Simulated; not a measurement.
# Two runs on Ga$_{3}$Pt$_{2}$

System: Ga$_{3}$Pt$_{2}$ (5 atoms in the cell).
Method of run 1: DFT PBEsol, scalar-relativistic, plane waves, PAW, no spin polarisation.

The structure derives from an entry of the Crystallography Open Database. Text and figures count atoms from 1; the logs count them from 0 in places.

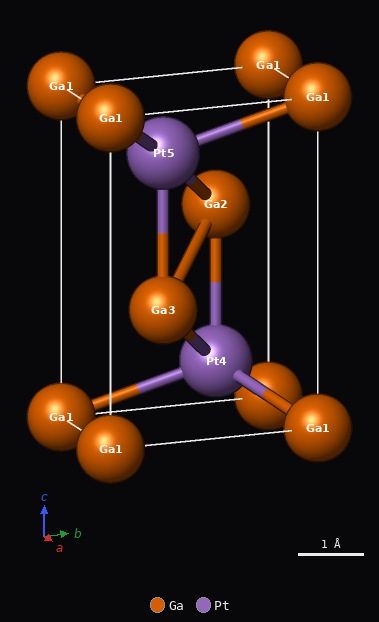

**Figure 1.** The structure (ball-and-stick view of the cell of the calculation, seen slightly off an axis; atoms are numbered from 1 in the order of the input). An atom can appear more than once, as a periodic image.

### The input, run 1
```yaml
crystal:
  lattice:
    - [4.2200012107, 0.0, 0.0]
    - [-2.1100006054, 3.6546282525, 0.0]
    - [0.0, 0.0, 5.17]
  atoms:
    - { symbol: Ga, position: [0.0, 0.0, 0.0] }
    - { symbol: Ga, position: [0.3333333333, 0.6666666667, 0.633] }
    - { symbol: Ga, position: [0.6666666667, 0.3333333333, 0.367] }
    - { symbol: Pt, position: [0.3333333333, 0.6666666667, 0.16] }
    - { symbol: Pt, position: [0.6666666667, 0.3333333333, 0.84] }
basis:
  ecutwfc: 420
kpoints:
  mp_grid: { grid: [12, 12, 8] }
hamiltonian:
  xc: pbesol
scf:
  occupations: { method: gaussian, width: 0.1 }
output:
  forces: true
  stress: true
  eigenvalues: true
  populations: true
```

Command:
```bash
dft run input.yaml --threads 1 --pin off --max-ram 2560MiB --backend cpu --events-out ev --progress --plain --runs-dir out
```

Hardware: 1 thread of Arm Neoverse V1, 24 GiB of memory available, shared host.

### Output, shortened to warnings, some set-up lines, iterations and results (run 1)
```
Basis set: ecut = 420 eV, 1535 PW (Γ), exchange–correlation on 60×60×72 points (8 copies of the dense FFT grid, shifted against one another)
Symmetry: 12 space group operations
k-points: 131 of 1152
Initial density: superposition of atomic densities (neutral atoms: chi_scale 0, normalization atom), corrected by the library's trained network
[...]
SCF iter   1: F=—  HF=-36000.249766 eV  |F-HF|=—  |Δ(HF+E_count)|=         —  Δρ=4.84e-3  dr2=1.74e-2  ethr=1.77e-3  ⟨swp⟩=6.4  Hψ=21024  notcnv=0  defer=7
SCF iter   2: F=—  HF=-36000.253571 eV  |F-HF|=—  |Δ(HF+E_count)|=   3.80e-3  Δρ=4.02e-3  dr2=1.99e-2  ethr=2.32e-5  ⟨swp⟩=2.0  Hψ=12258  notcnv=0  defer=317
SCF iter   3: F=—  HF=-36000.245456 eV  |F-HF|=—  |Δ(HF+E_count)|=   8.11e-3  Δρ=8.37e-4  dr2=6.35e-4  ethr=2.32e-5  ⟨swp⟩=2.0  Hψ=9523  notcnv=0  defer=317
SCF iter   4: F=—  HF=-36000.245178 eV  |F-HF|=—  |Δ(HF+E_count)|=   2.78e-4  Δρ=2.75e-4  dr2=6.90e-5  ethr=8.46e-7  ⟨swp⟩=2.0  Hψ=9522  notcnv=0  defer=317
SCF iter   5: F=—  HF=-36000.245153 eV  |F-HF|=—  |Δ(HF+E_count)|=   2.57e-5  Δρ=2.93e-5  dr2=5.62e-7  ethr=9.19e-8  ⟨swp⟩=2.0  Hψ=9458  notcnv=0  defer=314
SCF iter   6: F=-36000.245152 eV  HF=-36000.245152 eV  |F-HF|=7.80e-8  |Δ(HF+E_count)|=   6.37e-8  Δρ=9.22e-6  dr2=6.02e-8  ethr=1.33e-10  ⟨swp⟩=9.2  Hψ=28861  notcnv=0
SCF 1 converged in 6 iterations: F = -36000.245152 eV  dr2 = 6.02e-8
SCF converged after 6 iterations
Free energy (F): -36000.245152 eV
Harris-Foulkes:  -36000.245152 eV  (|F-HF|=7.80e-8)
Internal energy: -36000.239131 eV  (E = F + TS)
E sigma→0 (E₀):  -36000.242142 eV
Entropy (-TS):   -0.006022 eV (-1.204 meV/atom)
Fermi energy:    16.003419 eV
--- Per-component energies (eV) ---
  E_band       = -419.105262
  E_kinetic    = 1631.278713
  E_local      = -8938.187629  (includes V_loc(G=0)·N_el)
  E_nonlocal   = 1684.237946
  E_hartree    = 3904.999035
  E_xc         = -730.136610
  E_vxc        = -784.439687  (∫ρ·V_xc dr)
  E_paw        = -24484.547961  (= ΣΔE_a)
  E_vpaw       = -1821.982757  (= ΣTr[D̂ρ^β])
  E_aug_tail   = 0.000031  (compensation charges beyond the density's cutoff)
  E_ewald      = -9071.045552
  E_core_change = 3.162896  (= ΣΔE_core)
  E_smearing   = -0.006022  (= −TS)
  E_closure    = 0.000000  (closes the sum)
  Σ components = -36000.245152   (vs F -36000.245152, Δ=0.00e0)
--- Forces (eV/Å), atoms counted from 1 ---
  atom   1  Ga     0.00000000     0.00000000     0.00000000
  atom   2  Ga     0.00000000    -0.00000000     0.59625644
  atom   3  Ga     0.00000000     0.00000000    -0.59625644
  atom   4  Pt     0.00000000    -0.00000000    -0.17041241
  atom   5  Pt    -0.00000000     0.00000000     0.17041241
  max |Σ_I F_I| component: 1.11e-16 eV/Å
--- Stress (GPa, compression-positive) ---
        2.657172      -0.000000      -0.000000
       -0.000000       2.657172       0.000000
        0.000000       0.000000       4.817900
  P = ⅓ Tr σ = 3.3774 GPa (33.774 kbar)
--- Löwdin populations: 5 sites ---
  site symbol       q [e]
     0     Ga     13.2938
     1     Ga     13.1923
     2     Ga     13.1923
     3     Pt     17.5468
     4     Pt     17.5468
  spilling = 0.003041 (of n_electrons = 75.000000)
```

Run 2 used a changed input.

### The two runs side by side

```csv
quantity,run 1,run 2
outcome,converged,converged
free energy per atom (eV),−7200.0490,−7200.0566
"energy per atom, smearing taken to zero (eV)",−7200.0484,−7200.0563
gap on the mesh (eV),0.00,0.00
pressure (GPa),3.38,3.36
largest force (eV/Å),0.596,0.619
SCF iterations,6,7
irreducible k-points,131,24
plane waves at Γ,1535,1535
wall time (shared host),34 s,5.6 s
```

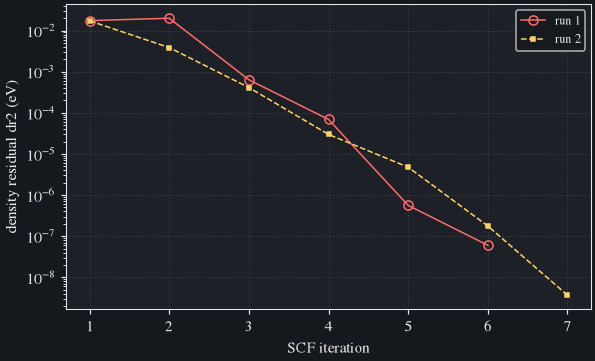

**Figure 2.** Convergence of the two runs: density residual dr2 against the SCF iteration. Run 1 takes 6 iterations in all, and run 2 takes 7.

Which change of the input explains these differences?

The change (lines with − go, lines with + come):
```diff
-  mp_grid: { grid: [12, 12, 8] }
+  mp_grid: { grid: [6, 6, 4] }
-  populations: true
```

The free energy of run 2 is 7.5 meV per atom lower, which measures how much it depends on this numerical setting. The largest force goes from 0.596 to 0.619 eV/Å. The SCF takes 7 iterations against 6. The irreducible k-points go from 131 to 24. On the same kind of shared host run 2 took about 0.17 times as long.

### Output, shortened to warnings, some set-up lines, iterations and results (run 2)
```
Basis set: ecut = 420 eV, 1535 PW (Γ), exchange–correlation on 60×60×72 points (8 copies of the dense FFT grid, shifted against one another)
Symmetry: 12 space group operations
k-points: 24 of 144
Initial density: superposition of atomic densities (neutral atoms: chi_scale 0, normalization atom), corrected by the library's trained network
[...]
SCF iter   1: F=—  HF=-36000.287364 eV  |F-HF|=—  |Δ(HF+E_count)|=         —  Δρ=4.64e-3  dr2=1.72e-2  ethr=1.77e-3  ⟨swp⟩=6.1  Hψ=3834  notcnv=0  defer=1
SCF iter   2: F=—  HF=-36000.283688 eV  |F-HF|=—  |Δ(HF+E_count)|=   3.68e-3  Δρ=2.04e-3  dr2=3.85e-3  ethr=2.29e-5  ⟨swp⟩=2.1  Hψ=1906  notcnv=0  defer=3
SCF iter   3: F=—  HF=-36000.282997 eV  |F-HF|=—  |Δ(HF+E_count)|=   6.91e-4  Δρ=8.37e-4  dr2=4.11e-4  ethr=5.14e-6  ⟨swp⟩=3.0  Hψ=1748  notcnv=0  defer=1
SCF iter   4: F=—  HF=-36000.282886 eV  |F-HF|=—  |Δ(HF+E_count)|=   1.11e-4  Δρ=2.32e-4  dr2=2.98e-5  ethr=5.48e-7  ⟨swp⟩=2.0  Hψ=1716  notcnv=0  defer=1
SCF iter   5: F=—  HF=-36000.282889 eV  |F-HF|=—  |Δ(HF+E_count)|=   3.41e-6  Δρ=9.58e-5  dr2=4.77e-6  ethr=3.97e-8  ⟨swp⟩=2.0  Hψ=1697  notcnv=0  defer=1
SCF iter   6: F=—  HF=-36000.282889 eV  |F-HF|=—  |Δ(HF+E_count)|=   2.54e-7  Δρ=1.88e-5  dr2=1.77e-7  ethr=6.36e-9  ⟨swp⟩=2.1  Hψ=1411  notcnv=0  defer=1
SCF iter   7: F=-36000.282889 eV  HF=-36000.282889 eV  |F-HF|=4.00e-10  |Δ(HF+E_count)|=   1.59e-8  Δρ=2.84e-6  dr2=3.68e-9  ethr=1.33e-10  ⟨swp⟩=7.5  Hψ=4348  notcnv=0
SCF 1 converged in 7 iterations: F = -36000.282889 eV  dr2 = 3.68e-9
SCF converged after 7 iterations
Free energy (F): -36000.282889 eV
Harris-Foulkes:  -36000.282889 eV  (|F-HF|=4.00e-10)
Internal energy: -36000.280449 eV  (E = F + TS)
E sigma→0 (E₀):  -36000.281669 eV
Entropy (-TS):   -0.002440 eV (-0.488 meV/atom)
Fermi energy:    16.039531 eV
--- Per-component energies (eV) ---
  E_band       = -418.988159
  E_kinetic    = 1631.313556
  E_local      = -8938.432578  (includes V_loc(G=0)·N_el)
  E_nonlocal   = 1684.275079
  E_hartree    = 3905.188698
  E_xc         = -730.152646
  E_vxc        = -784.460467  (∫ρ·V_xc dr)
  E_paw        = -24484.589933  (= ΣΔE_a)
  E_vpaw       = -1822.058185  (= ΣTr[D̂ρ^β])
  E_aug_tail   = 0.000031  (compensation charges beyond the density's cutoff)
  E_ewald      = -9071.045552
  E_core_change = 3.162896  (= ΣΔE_core)
  E_smearing   = -0.002440  (= −TS)
  E_closure    = -0.000000  (closes the sum)
  Σ components = -36000.282889   (vs F -36000.282889, Δ=0.00e0)
--- Forces (eV/Å), atoms counted from 1 ---
  atom   1  Ga     0.00000000     0.00000000     0.00000000
  atom   2  Ga    -0.00000000    -0.00000000     0.61869349
  atom   3  Ga     0.00000000     0.00000000    -0.61869349
  atom   4  Pt     0.00000000    -0.00000000    -0.19955412
  atom   5  Pt    -0.00000000     0.00000000     0.19955412
  max |Σ_I F_I| component: 1.11e-16 eV/Å
--- Stress (GPa, compression-positive) ---
        3.412491       0.000000      -0.000000
       -0.000000       3.412491       0.000000
        0.000000       0.000000       3.253198
  P = ⅓ Tr σ = 3.3594 GPa (33.594 kbar)
```

For both runs: Spin–orbit coupling is left out, which matters for Pt.
